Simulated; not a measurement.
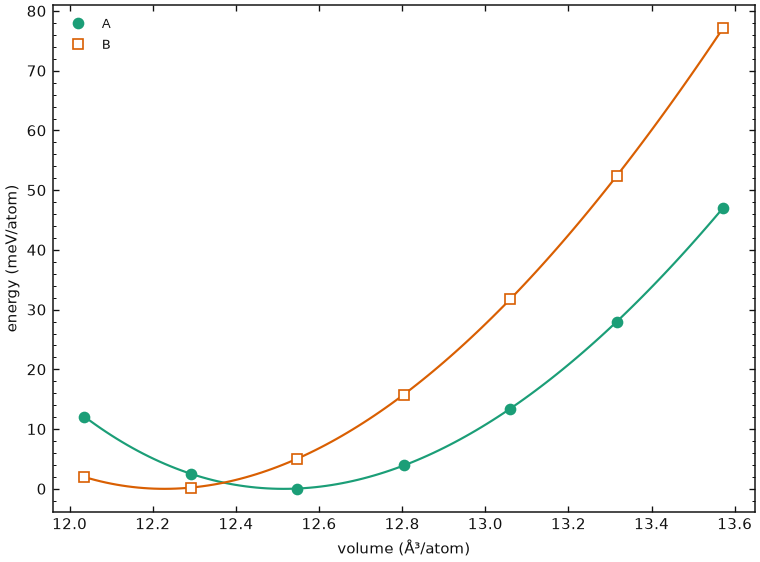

The figure compares two calculations of the energy against volume, each curve from its own zero. The first is for CoSi₂, space group Fm-3m (No. 225).

The cell holds 3 atoms.

Calculation: plane-wave DFT, collinear spins; energies at scaled volumes of the given cell, shape and fractions fixed, counted from the fit's minimum, third-order Birch-Murnaghan fit. Level: r2SCAN, collinear spin.

k mesh 9×9×9; occupations Fermi–Dirac; smearing width 0.05 eV; potentials built-in PAW; wave cutoff 500 eV; density cutoff 2000 eV.

In the second, the level changes from r2SCAN to LDA. The second calculation uses wave cutoff 420.0 eV.

### Which of A and B is the second calculation, and what did the change do?

B. The equilibrium volume falls from 12.52 to 12.23 Å³/atom (−2.3 %) and the bulk modulus rises from 196 to 203 GPa (+3.6 %).

For r2SCAN, limits of the calculation: state may lie high.

V0 and the bulk modulus come from third-order Birch–Murnaghan fits.

Time and hardware: 16 timed runs behind this (inputs of 3 atoms) took 2.2 to 55 s of wall time each (median 7 s), on 2 threads of AMD EPYC 7R43 (Zen 3). The hosts were shared with other jobs. The program was a development build.
